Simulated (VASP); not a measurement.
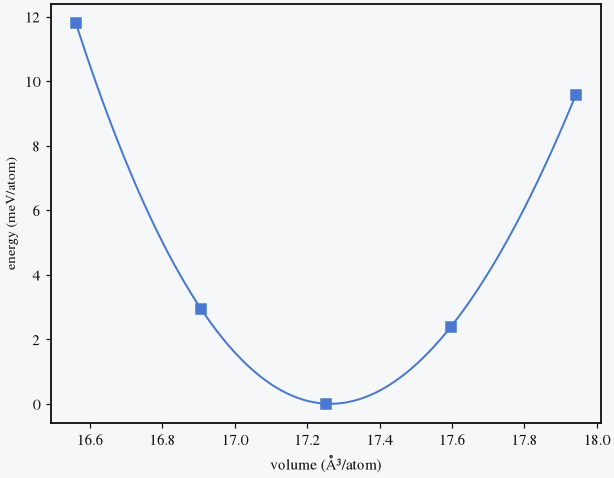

The picture above shows the energy against volume for TiNCl, space group Pmmn (No. 59).

Starting cell:
```
Ti Cl N
1.0
     3.23566    0.00000    0.00000
     0.00000    3.92488    0.00000
     0.00000    0.00000    8.15075
Ti Cl N
2 2 2
Direct
  0.50000 0.00000 0.90649
  0.00000 0.50000 0.09351
  0.00000 0.00000 0.68310
  0.50000 0.50000 0.31690
  0.00000 0.00000 0.04730
  0.50000 0.50000 0.95270
```

How it was computed, with VASP 6.6.1: plane-wave DFT, no spin polarisation; energies at scaled volumes of the given cell, shape and fractions fixed, counted from the fit's minimum, third-order Birch-Murnaghan fit. Level: PBEsol.

| setting | value |
| --- | --- |
| k mesh | 8×6×4 |
| occupations | Gaussian |
| smearing width | 0.02 eV |
| potentials | VASP PAW PBE potentials, recommended |
| wave cutoff | 520 eV |

From this curve and the settings, what does the calculation give for the pressure at the same points?

The pressure falls from 5.47 GPa at volume 16.56 Å³/atom to −4.46 GPa at 17.94 Å³/atom, and changes sign near 17.25 Å³/atom.

```json
{"volume (Å³/atom)": "16.56", "pressure (GPa)": "5.47"}
{"volume (Å³/atom)": "16.91", "pressure (GPa)": "2.59"}
{"volume (Å³/atom)": "17.25", "pressure (GPa)": "-0.01"}
{"volume (Å³/atom)": "17.60", "pressure (GPa)": "-2.35"}
{"volume (Å³/atom)": "17.94", "pressure (GPa)": "-4.46"}
```

Keep in mind: the atomic fractions, and in a volume scan the shape, are frozen while scaling, which makes layered, chain and framework solids too stiff.

Timing: 6 timed runs behind this (PBEsol equation of state; inputs of 6 atoms) took 41 s to 3.7 min of wall time each (median 45 s), on 2 MPI ranks of Intel Xeon 6975P-C (Granite Rapids). Launch command: `mpirun -np 2 vasp_std > vasp.out`. The hosts were shared with other jobs, which can slow a run.
